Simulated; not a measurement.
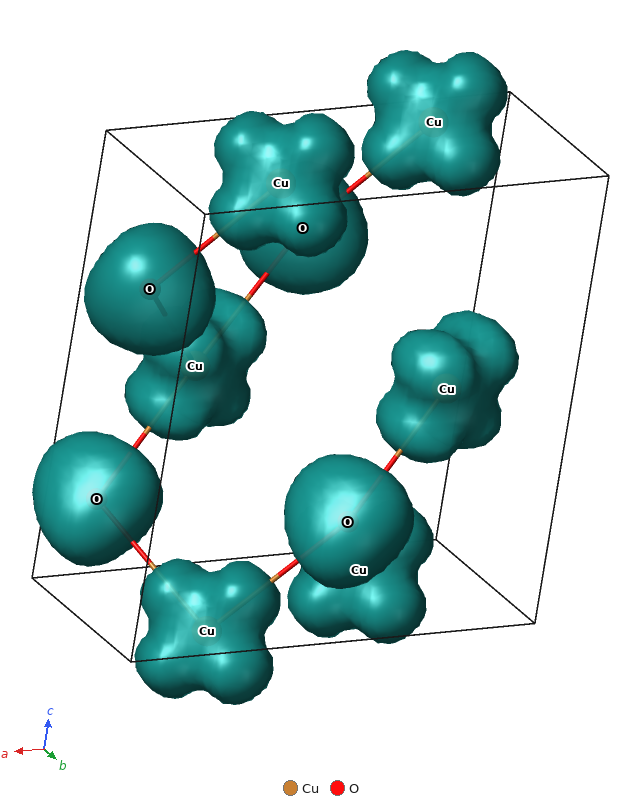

*CuO. Isosurface of the magnetisation density (up minus down) at +0.05 e/Å³ (teal), seen at an oblique angle. Sticks mark near contacts.*

Space group Cc; not relaxed (largest force 0.9 eV/Å); Hubbard U of 4 eV on Cu d only; spin-polarised.

Level of theory: DFT r2SCAN+U, scalar-relativistic, plane waves, PAW.

In a PAW calculation such maps are meaningful between the atoms, not at the nuclei.

### Describe the spin distribution.

The largest spin moments sit on Cu: +0.7 μB (×4) in one cell of 8 atoms, with smaller moments on other sites: O (up to +0.29 μB): parallel main moments (a ferromagnetic arrangement) in this solution. The cell of the calculation (4 atoms) carries 2.0 μB of net spin moment.

The r2SCAN+U single point behind this (4 atoms in its input) took 3.5 min of wall time on one thread of Intel Xeon Platinum 8259CL (Skylake/Cascade Lake), with a peak memory of 0.93 GiB. The host was shared with other jobs. The program was a development build.
